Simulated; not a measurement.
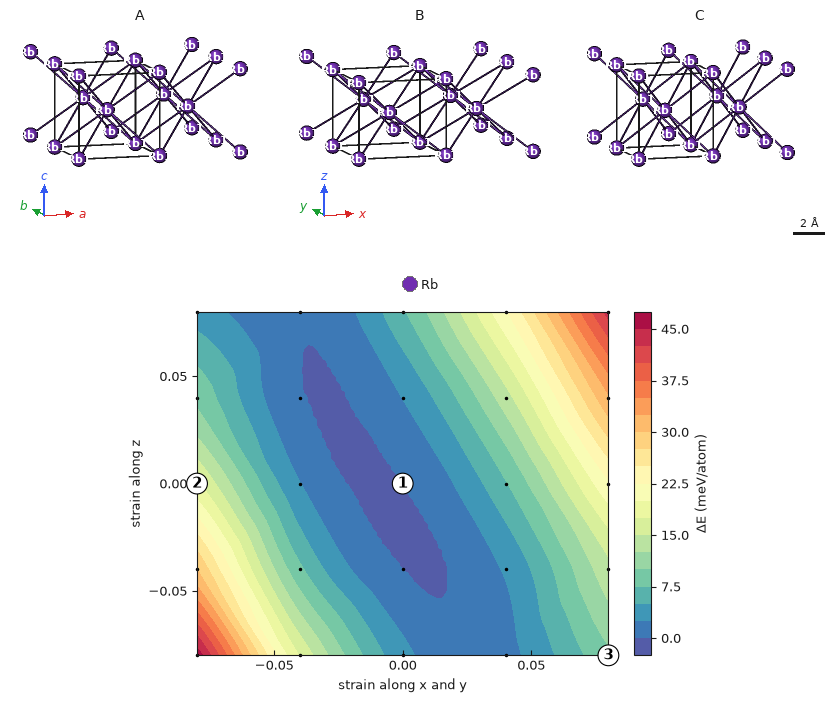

A scan of crystalline Rb (Im-3m): the cell is strained equally along x and y and separately along z, with the atoms kept at their fractional coordinates. x, y and z are the Cartesian axes of the input. The map is interpolated between the computed points (dots). The frames are shuffled; each belongs to one numbered point. The picture is a ball-and-stick view of the conventional cell (2 times the calculation's cell), repeated 2 × 2 × 1 with one cell outlined, seen slightly off an axis. Lengths and directions refer to the drawn axes.

Level of theory: DFT PBEsol, scalar-relativistic, plane waves, PAW. Set-up: plane-wave cutoff 420 eV; k-point mesh 12 × 12 × 12; occupations gaussian; smearing width 0.15 eV; no spin polarisation. Energies (free energies at the smearing named) are counted from the cell as listed in its source, which wasn't relaxed.

Question: Which frame belongs to which numbered point?

Answer: Point 1 is frame A, at (0.000, 0.000) and 0.0 meV/atom; 2 is frame C, at (−0.080, 0.000) and 17.9 meV/atom; 3 is frame B, at (0.080, −0.080) and 9.5 meV/atom. In pairs of (strain along x and y; strain along z): the lowest computed points lie at (0.000, 0.000), (0.000, −0.040) (0.0 meV/atom), the highest at (−0.080, −0.080) (46.5 meV/atom). The valley is tilted: raising the in-plane strain is made harder by raising the strain along z. Over the ranges scanned the energy rises more along the first axis, the in-plane strain. The pressure runs from −0.5 GPa at (0.080, 0.080) to 1.0 GPa at (−0.080, −0.080).

Timing: 25 of the runs behind this (PBEsol single point) took 2.6 to 11 s of wall time each (median 7.4 s), on one thread of Arm Neoverse V1. Launch command: `dft run input.yaml --threads 1 --pin off --max-ram 2560MiB --backend cpu --events-out ev --progress --plain --runs-dir out`. The hosts were shared with other jobs. The program was a development build.
